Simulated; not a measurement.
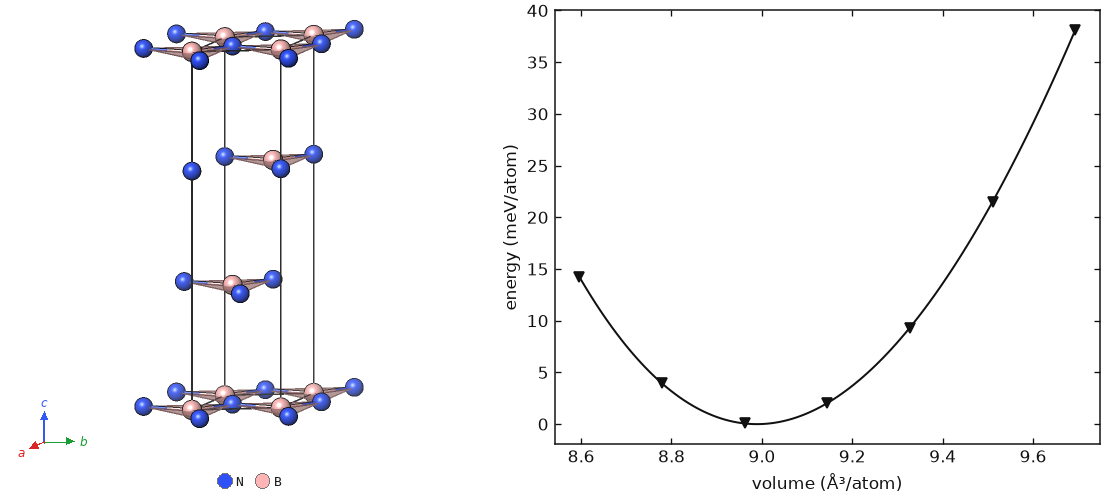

The plot gives the computed energy against volume for BN, space group R3m (No. 160). The conventional cell is drawn beside the plot.

Starting cell:
```
CELL_PARAMETERS angstrom
1.25112 0.72234 3.37293
-1.25112 0.72234 3.37293
0.00000 -1.44467 3.37293
ATOMIC_POSITIONS crystal
N 0.66724 0.66724 0.66724
B 0.00033 0.00033 0.00033
```

Calculation: all-electron LAPW DFT, no spin polarisation; energies at scaled volumes of the given cell, shape and fractions fixed, counted from the fit's minimum, third-order Birch-Murnaghan fit. Level: LDA.

- k mesh: 12×12×12
- occupations: Fermi–Dirac
- smearing width: 0.05 eV
- potentials: all electron LAPW, scalar relativistic
- program settings: basis error eV/atom 0.001

This calculation gives: equilibrium volume 8.99 Å³/atom and bulk modulus 248 GPa.

Now the level changes from LDA to PBEsol. How do these quantities change?

The equilibrium volume rises from 8.99 to 9.17 Å³/atom (+2.0 %) and the bulk modulus falls from 248 to 239 GPa (−3.6 %).

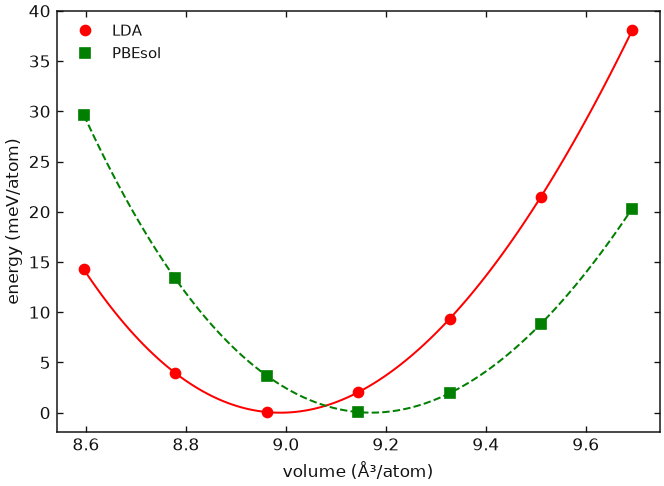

The two results together.

For both, limits of the calculation: the atomic fractions, and in a volume scan the shape, are frozen while scaling, which makes layered, chain and framework solids too stiff.

V0 and the bulk modulus come from third-order Birch–Murnaghan fits.

Wall time of the runs with 2 atoms in the input: LDA equation of state, 4.5 min on one thread of Arm Neoverse V1; PBEsol equation of state, 7.3 min on one thread of Arm Neoverse N1. Each time covers all that its run computed. The hosts were shared with other jobs. The program was a development build.
